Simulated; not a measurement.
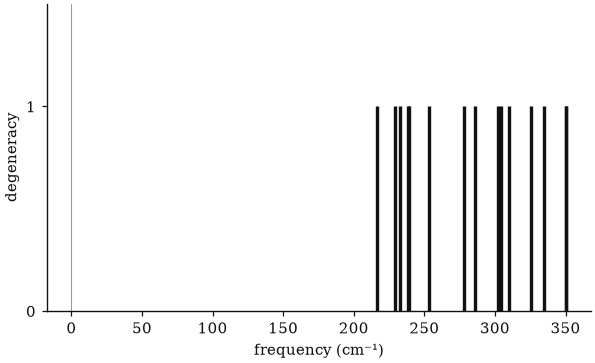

The figure shows the zone-centre optical phonon frequencies (the three acoustic modes are left out) for TiAl₂, space group Cmmm (No. 65).

Starting cell:
```cif
data_structure
_symmetry_space_group_name_H-M 'P 1'
_symmetry_Int_Tables_number 1
_cell_length_a 6.3245
_cell_length_b 6.3245
_cell_length_c 3.9532
_cell_angle_alpha 90.000
_cell_angle_beta 90.000
_cell_angle_gamma 144.123
_cell_volume 92.67
loop_
_atom_site_label
_atom_site_type_symbol
_atom_site_fract_x
_atom_site_fract_y
_atom_site_fract_z
_atom_site_occupancy
Ti1 Ti 0.65595 0.34405 0.00000 1
Ti2 Ti 0.34405 0.65595 0.00000 1
Al1 Al 0.00000 0.00000 0.00000 1
Al2 Al 0.82672 0.17328 0.50000 1
Al3 Al 0.17328 0.82672 0.50000 1
Al4 Al 0.50000 0.50000 0.50000 1
```

How it was computed, with an electronic-structure code: harmonic phonon frequencies at the zone centre with atoms at rest in the given cell, without the long-range term of polar modes, the three translations left out, imaginary frequencies are negative; plane waves with PAW datasets, Γ-centred k mesh. Level: LDA, no spin polarisation.

wave cutoff 420 eV; k mesh 10×10×10; occupations Fermi–Dirac; smearing width 0.15 eV; volume relative to the relaxed cell 1.02; phonon method linear response.

This calculation gives: highest mode 350.7 cm⁻¹ and lowest optical mode 216.8 cm⁻¹.

Now the cell is compressed by 3.5 % in volume, to 14.90 Å³/atom, with its shape relaxed. What happens?

The highest mode rises from 350.7 to 371.6 cm⁻¹ (+6.0 %) and the lowest optical mode rises from 216.8 to 228.4 cm⁻¹ (+5.4 %). The shift of the highest mode amounts to a Grüneisen parameter of 1.61.

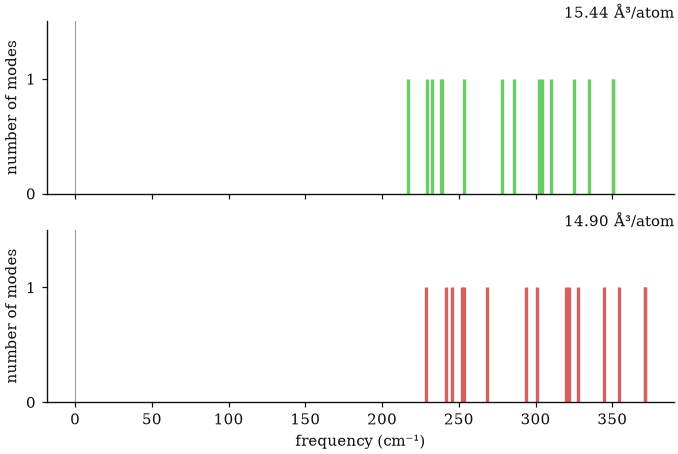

The two results together.

For both, limits of the calculation: metal sensitive to the k mesh.

Two timed runs behind this (LDA phonon) took 2.7 min of wall time each, on 2 threads of Intel Xeon 6975P-C (Granite Rapids). Launch command: `dft run input.yaml --threads 2 --pin off --max-ram 6144MiB --backend cpu --events-out ev --progress --plain --runs-dir out`. The hosts were shared, so the times are rough. The program was a development build.
